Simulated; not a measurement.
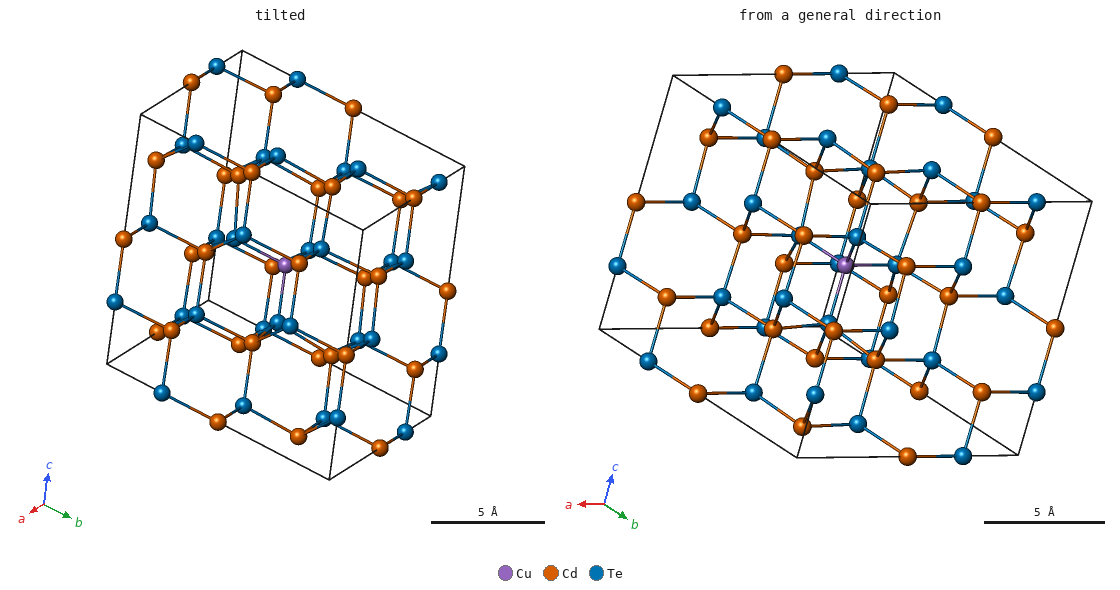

The crystal in a ball-and-stick representation, seen slightly off an axis and from a general direction. The lines enclose the supercell; boundary atoms appear with their images. The host is CdTe, in a cell of 32 sites, and the cell is neutral.

> Identify the point defect.

Copper on a cadmium site (a substitutional impurity). It is bonded to four Te in a tetrahedral arrangement at about 2.6 Å.

Electronic-structure method: DFT PBEsol, scalar-relativistic, plane waves, PAW. Parameters: a cutoff energy of 420 eV, a 2×2×2 k-point grid, Gaussian smearing of 0.02 eV, collinear spins.

> Is the defect magnetic?

Yes, 1.0 μB in the cell.

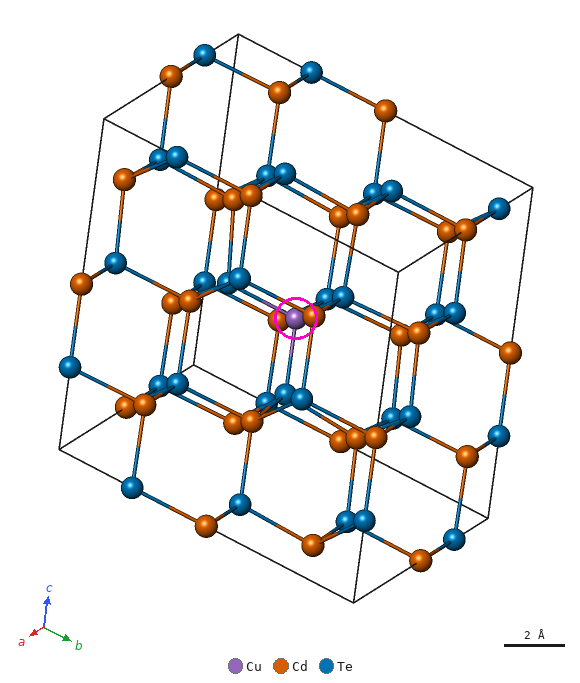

The same cell with a ring at the defect's site.

The atoms were relaxed in the host's cell with DFT PBEsol, scalar-relativistic, plane waves, PAW.

Cost: the PBEsol relaxation behind this (32 atoms in its input) took 5 min of wall time on 8 threads of Arm Neoverse V1, with a peak memory of 6.6 GiB. The machine was shared, and the program was a development build.
